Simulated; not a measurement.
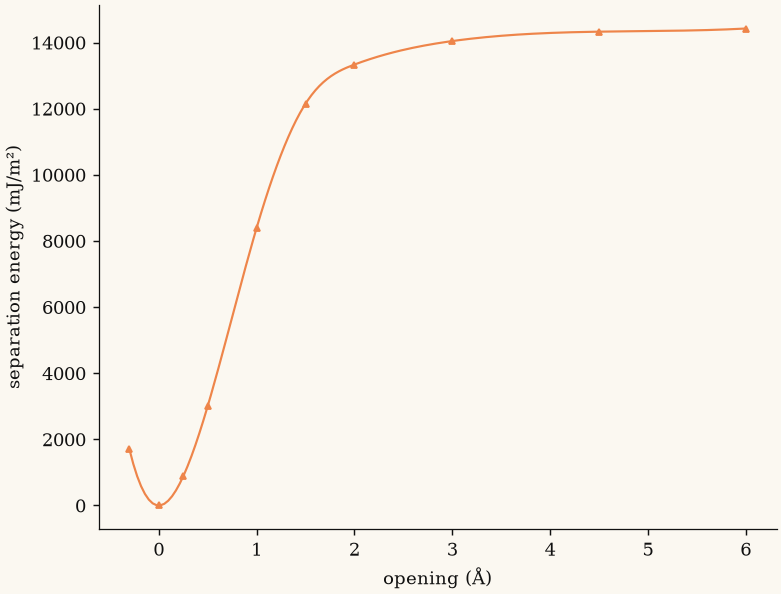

The figure shows the separation energy against opening for Al₂O₃, space group R-3c (No. 167).

Structure:
```yaml
crystal:
  lattice:
    - [-4.75914, 0.00000, 0.00000]
    - [-2.37957, -4.12154, 0.00000]
    - [-2.37957, -1.37385, 8.66327]
  atoms:
    - { symbol: Al, position: [0.07404, 0.07404, 0.45142] }
    - { symbol: Al, position: [0.57404, 0.57404, 0.95142] }
    - { symbol: Al, position: [0.17596, 0.17596, 0.14568] }
    - { symbol: Al, position: [0.67596, 0.67596, 0.64568] }
    - { symbol: Al, position: [0.42596, 0.42596, 0.39568] }
    - { symbol: Al, position: [0.92596, 0.92596, 0.89568] }
    - { symbol: Al, position: [0.32404, 0.32404, 0.70142] }
    - { symbol: Al, position: [0.82404, 0.82404, 0.20142] }
    - { symbol: O, position: [0.31861, 0.62500, 0.79855] }
    - { symbol: O, position: [0.81861, 0.12500, 0.29855] }
    - { symbol: O, position: [0.93139, 0.31861, 0.79855] }
    - { symbol: O, position: [0.43139, 0.81861, 0.29855] }
    - { symbol: O, position: [0.62500, 0.93139, 0.79855] }
    - { symbol: O, position: [0.12500, 0.43139, 0.29855] }
    - { symbol: O, position: [0.18139, 0.87500, 0.04855] }
    - { symbol: O, position: [0.68139, 0.37500, 0.54855] }
    - { symbol: O, position: [0.56861, 0.18139, 0.04855] }
    - { symbol: O, position: [0.06861, 0.68139, 0.54855] }
    - { symbol: O, position: [0.87500, 0.56861, 0.04855] }
    - { symbol: O, position: [0.37500, 0.06861, 0.54855] }
```

Computed with an electronic-structure code: rigid opening of a crystal across a plane by lengthening cell vector c along the normal, one cut a cell, unrelaxed, by plane-wave density functional theory with PAW datasets, free energies less that of the undisturbed cell; scalar-relativistic. Level: r2SCAN, no spin polarisation.

- wave cutoff: 500 eV
- k mesh: 6×6×3
- occupations: Gaussian
- smearing width: 0.05 eV
- k shift: (0, 0, 0) (mesh steps)
- start: relaxed
- height of the cut: 0 (fraction of cell vector c)

From this curve and the settings, what does the calculation give for the traction and gap on the k mesh at the same points?

The traction goes from −121 GPa at opening −0.30 Å to 0 GPa at 6.00 Å, not monotonically, with a high of 104 GPa at 1.00 Å. The gap on the k mesh is closed at 5 of the 10 points and is largest, 7.135 eV, at 0.00 Å.

```json
{"opening (Å)": "-0.30", "traction (GPa)": "-121", "gap on the k mesh (eV)": "6.668"}
{"opening (Å)": "0.00", "traction (GPa)": "0", "gap on the k mesh (eV)": "7.135"}
{"opening (Å)": "0.25", "traction (GPa)": "65", "gap on the k mesh (eV)": "5.745"}
{"opening (Å)": "0.50", "traction (GPa)": "100", "gap on the k mesh (eV)": "3.738"}
{"opening (Å)": "1.00", "traction (GPa)": "104", "gap on the k mesh (eV)": "0.226"}
{"opening (Å)": "1.50", "traction (GPa)": "42", "gap on the k mesh (eV)": "0.000"}
{"opening (Å)": "2.00", "traction (GPa)": "13", "gap on the k mesh (eV)": "0.000"}
{"opening (Å)": "3.00", "traction (GPa)": "4", "gap on the k mesh (eV)": "0.000"}
{"opening (Å)": "4.50", "traction (GPa)": "1", "gap on the k mesh (eV)": "0.000"}
{"opening (Å)": "6.00", "traction (GPa)": "0", "gap on the k mesh (eV)": "0.000"}
```

Keep in mind: gap closes along the scan on a mesh chosen for the insulator; no spin polarisation, a magnetic state may lie lower; odd k mesh can miss points on the zone edge.

Run times: 10 of the runs behind this (r2SCAN single point; inputs of 20 atoms) took 11 to 81 s of wall time each (median 36 s), on 2 threads of Intel Xeon 6975P-C (Granite Rapids). Launch command: `dft run input.yaml --threads 2 --pin off --max-ram 5120MiB --backend cpu --events-out ev --progress --plain --runs-dir out`. The hosts were shared with other jobs. The program was a development build.
